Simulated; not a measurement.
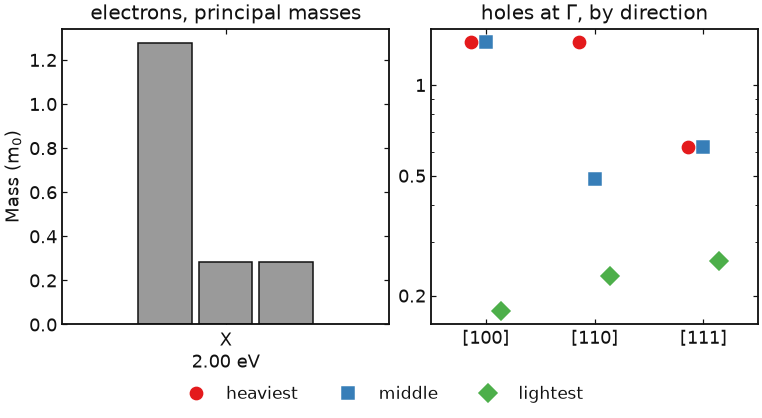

Effective masses at the band extrema of rocksalt BaTe, space group Fm-3m, 2 atoms in the primitive cell, in a cell relaxed beforehand (cubic a = 7.062 Å), in units of the free-electron mass, from finite differences of the levels. Left, the three principal masses of each conduction valley, with its energy above the valence top; right, the masses of the bands that meet at the valence top.

Method: r2SCAN, built-in PAW set, no spin polarisation, no spin-orbit coupling, 6×6×6 k mesh, 500 eV cutoff, fixed occupations.

### What are the masses of the lowest valley?

It lies at X, 2.00 eV above the valence top, with one mass of 1.28 and two of 0.283. Its 3 equivalent valleys give a density-of-states mass N^(2/3) (m1 m2 m3)^(1/3) = 0.973, and averaged over them a conductivity mass 3/(1/m1 + 1/m2 + 1/m3) = 0.382.

### How do the hole masses depend on direction?

Along [100] 1.39, 1.39 and 0.178; along [110] 1.39, 0.487 and 0.233; along [111] 0.622, 0.622 and 0.26.

Spin-orbit coupling is left out, which matters for Ba and Te. The PAW data sets were made with another functional. LDA, GGA and most meta-GGA functionals understate gaps. Without spin-orbit coupling the bands that meet at the top aren't the heavy and light holes of experiment. An understated gap makes light masses too light.

Cost: a run of the calculation behind this (2 atoms in its input) needed 6.9 s on one thread of Arm Neoverse V2, with a peak memory of 0.51 GiB. Command: `dft run input.yaml --threads 1 --pin off --max-ram 3072MiB --backend cpu --events-out ev --progress --plain --runs-dir out`. The host was shared, and the program was a development build.
